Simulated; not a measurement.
Given this structure:

```
CELL_PARAMETERS angstrom
5.66760 0.00000 0.00000
0.00000 5.66760 0.00000
0.00000 0.00000 5.66760
ATOMIC_POSITIONS crystal
Zn 0.00000 0.00000 0.00000
Se 0.25000 0.25000 0.75000
Zn 0.00000 0.50000 0.50000
Se 0.25000 0.75000 0.25000
Zn 0.50000 0.00000 0.50000
Se 0.75000 0.25000 0.25000
Zn 0.50000 0.50000 0.00000
Se 0.75000 0.75000 0.75000
```

Question: What would a drawing of this structure show?

Answer: Formula: ZnSe. The symmetry is that of F-43m (No. 216), on a face-centred cubic lattice. Structure type: zinc blende (sphalerite type). Atoms per cell: 8 (4 Zn, 4 Se). Zn is surrounded by four Se in a tetrahedral arrangement at 2.45 Å. Se is surrounded by four Zn in a tetrahedral arrangement at 2.45 Å. The bonds build a three-dimensional framework.

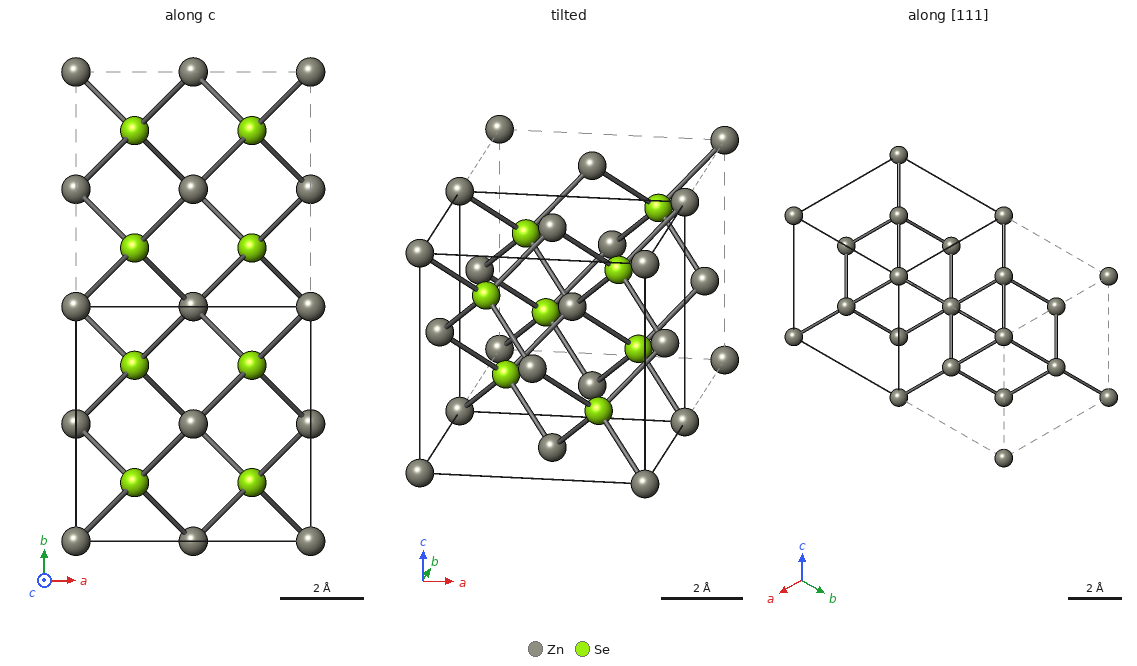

Ball-and-stick drawing of the structure, looking along the c axis, slightly off an axis and along [111]. A block of 1×2×1 cells is shown, with one conventional unit cell in solid outline.

The structure comes from a structure as deposited in the Crystallography Open Database. Earlier steps of the study may have refined or changed the cell and positions. A calculation with the program used it as input.

Cost: the run behind this (2 atoms in its input) needed 27 s on one thread of Intel Xeon at 2.5 GHz (Skylake/Cascade Lake), with a peak memory of 0.4 GiB. Command: `dft run input.yaml --threads 1 --pin off --max-ram 3072MiB --backend cpu --events-out ev --progress --plain --runs-dir out`. The host was shared, and the program was a development build.
